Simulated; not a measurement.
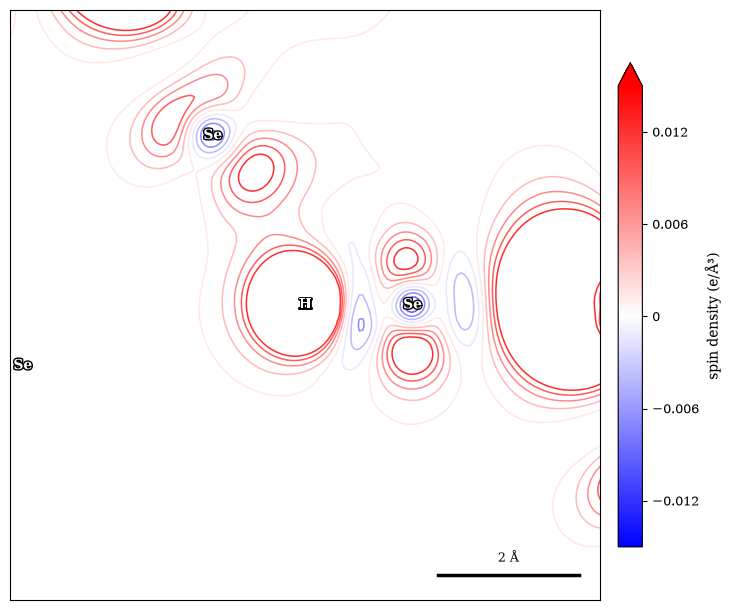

*Interstitial H in InSe (32-site supercell, partly relaxed, largest force 0.19 eV/Å). Spin density (up less down): a map on a plane through the defect site (centre) and two of its neighbours; periodic copies of the defect may show near the edges.*

Host space group P-6m2; k mesh 3×3×1, Gaussian smearing of 0.05 eV; spin-polarised. The H atom has relaxed 1.1 Å away from where it was put; distances are from its end position. The host cell comes from a database of computed structures, not from a measurement. Periodic copies of the defect are only 8.1 Å apart, so its states may overlap. The defect started at one place with small seeded moments; other sites and spin states weren't tried.

The calculation used an electronic-structure code, DFT PBE, scalar-relativistic, plane waves, PAW.

Core electrons are frozen (PAW), so the fields are smoothed inside the atomic spheres.

Question: How large is the moment, and where does it sit?

Answer: The supercell carries 0.8 μB, not a whole number, so levels are partly filled under the smearing.
- The unpaired spin is partly localised: about 40 % of it stands above the even share that like atoms far from the site hold, and about 20 % lies on the two atoms within 1.8 Å of the site, out of 33. The largest shares are on one In atom 4.6 Å from the site (30 %), one In atom 6.6 Å from the site (10 %), one Se atom 1.5 Å from the site (10 %) and the H atom at the site (10 %).
- Shares are sums over atomic cells sized by the Bader volumes.
- The cell has no gap at its Fermi level, so the moment rests on partly filled levels; PBE's spreading of carriers and the small cell can cause this, and an isolated defect may keep a whole moment.

Time and hardware: of two timed runs behind this (inputs of 32 to 33 atoms), the shorter took 24 s of wall time and the longer 5.9 min, on 4 threads of Arm Neoverse V2. Launch command: `dft run input.yaml --threads 4 --pin off --max-ram 10240MiB --backend cpu --events-out ev --progress --plain --runs-dir out`. The machines were shared, so the times are rough. The program was a development build.
